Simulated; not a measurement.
System: SnSe, space group Fm-3m (No. 225).

Starting cell:
```
CELL_PARAMETERS angstrom
0.00000 3.01000 3.01000
3.01000 0.00000 3.01000
3.01000 3.01000 0.00000
ATOMIC_POSITIONS crystal
Sn 0.00000 0.00000 0.00000
Se 0.50000 0.50000 0.50000
```

Computed with an electronic-structure code: deformation of a crystal at fixed volume, lengths along the axis scaled against those across it, fractional coordinates fixed, by plane-wave density functional theory with PAW datasets, free energies less that of the undisturbed cell, pressure positive in compression; scalar-relativistic. Level: r2SCAN, no spin polarisation.

wave cutoff 500 eV; k mesh 12×12×12; occupations Gaussian; smearing width 0.05 eV; k shift (0, 0, 0) (mesh steps); start relaxed; path tetragonal; axis direction (0, 0, 1) (Cartesian unit vector).

Describe the result: the energy change, pressure and gap on the k mesh against relative axial ratio. The relative axial ratio takes the values 0.707, 0.780, 0.850, 1.000, 1.200, 1.414.

The energy change is 987 meV/atom at relative axial ratio 0.707 and 542 meV/atom at 1.414; the lowest computed point is at relative axial ratio 1.000 (0 meV/atom). The pressure goes from 15.6 GPa at relative axial ratio 0.707 to 11.7 GPa at 1.414, not monotonically, with a low of 0.0 GPa at 1.000. The gap on the k mesh is closed at 5 of the 6 points and is largest, 0.368 eV, at 1.000.

```json
{"axial ratio relative to the start": "0.707", "energy change (meV/atom)": "987", "pressure (GPa)": "15.6", "gap on the k mesh (eV)": "0.000"}
{"axial ratio relative to the start": "0.780", "energy change (meV/atom)": "507", "pressure (GPa)": "7.5", "gap on the k mesh (eV)": "0.000"}
{"axial ratio relative to the start": "0.850", "energy change (meV/atom)": "218", "pressure (GPa)": "3.6", "gap on the k mesh (eV)": "0.000"}
{"axial ratio relative to the start": "1.000", "energy change (meV/atom)": "0", "pressure (GPa)": "0.0", "gap on the k mesh (eV)": "0.368"}
{"axial ratio relative to the start": "1.200", "energy change (meV/atom)": "181", "pressure (GPa)": "4.0", "gap on the k mesh (eV)": "0.000"}
{"axial ratio relative to the start": "1.414", "energy change (meV/atom)": "542", "pressure (GPa)": "11.7", "gap on the k mesh (eV)": "0.000"}
```

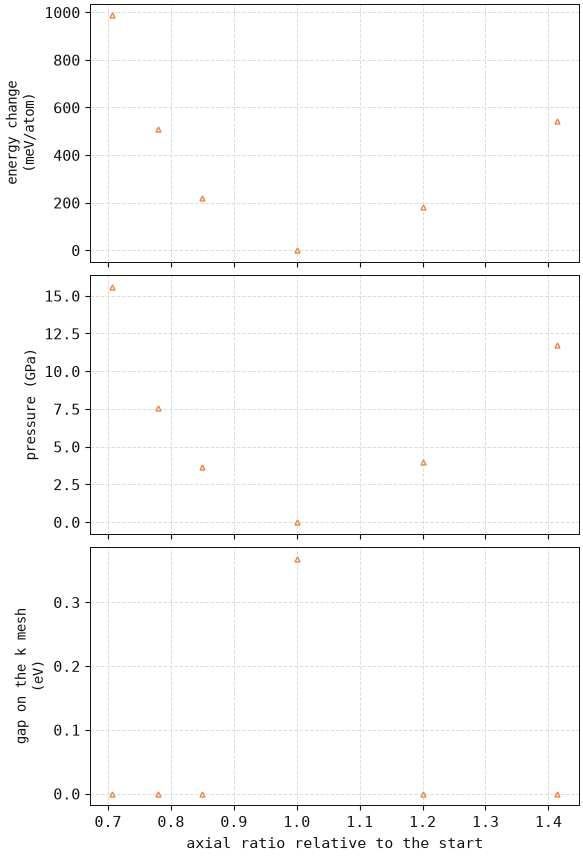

Note: gap closes along the scan on a mesh chosen for the insulator.

Run times: 6 of the runs behind this (r2SCAN single point; inputs of 2 atoms) needed 11 to 23 s of wall time each (median 21 s), on one thread of Intel Xeon Platinum 8259CL (Skylake/Cascade Lake). Launch command: `dft run input.yaml --threads 1 --pin off --max-ram 2560MiB --backend cpu --events-out ev --progress --plain --runs-dir out`. The hosts were shared, so the times are rough. The program was a development build.
